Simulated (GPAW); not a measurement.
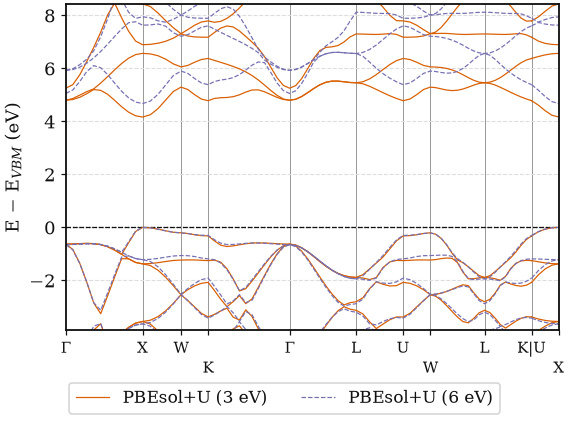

Band structures of fluorite-type HfO2, space group Fm-3m, 3 atoms in the primitive cell (cubic a = 5.115 Å), by two methods on the same cell. Each is counted from its own valence-band top.

**What changes from one method to the other?**

PBEsol+U (3 eV) gives a gap of 4.16 eV along the path and PBEsol+U (6 eV) gives a gap of 4.67 eV along the path. Over the top 3 filled bands the two differ by 0.05 eV on average.

Settings. PBEsol+U (3 eV): Hf d U = 3 eV, PAW data sets generated in the run's folder for this functional, no spin polarisation, no spin-orbit coupling, 9×9×9 k mesh, 800 eV cutoff, Fermi-Dirac smearing of 0.05 eV (GPAW 26.7.0). PBEsol+U (6 eV): Hf d U = 6 eV, PAW data sets generated in the run's folder for this functional, no spin polarisation, no spin-orbit coupling, 9×9×9 k mesh, 800 eV cutoff, Fermi-Dirac smearing of 0.05 eV (GPAW 26.7.0).

The cell is at 7 GPa in PBEsol+U (6 eV) and −2 GPa in PBEsol+U (3 eV). Spin-orbit coupling is left out, which matters for Hf. The usual form of HfO2 is monoclinic (baddeleyite).

Run times: of two timed runs behind this (PBEsol+U band structure; inputs of 3 atoms), the shorter took 75 s of wall time and the longer 76 s, on one thread of Arm Neoverse V1. The hosts were shared with other jobs, which can slow a run.
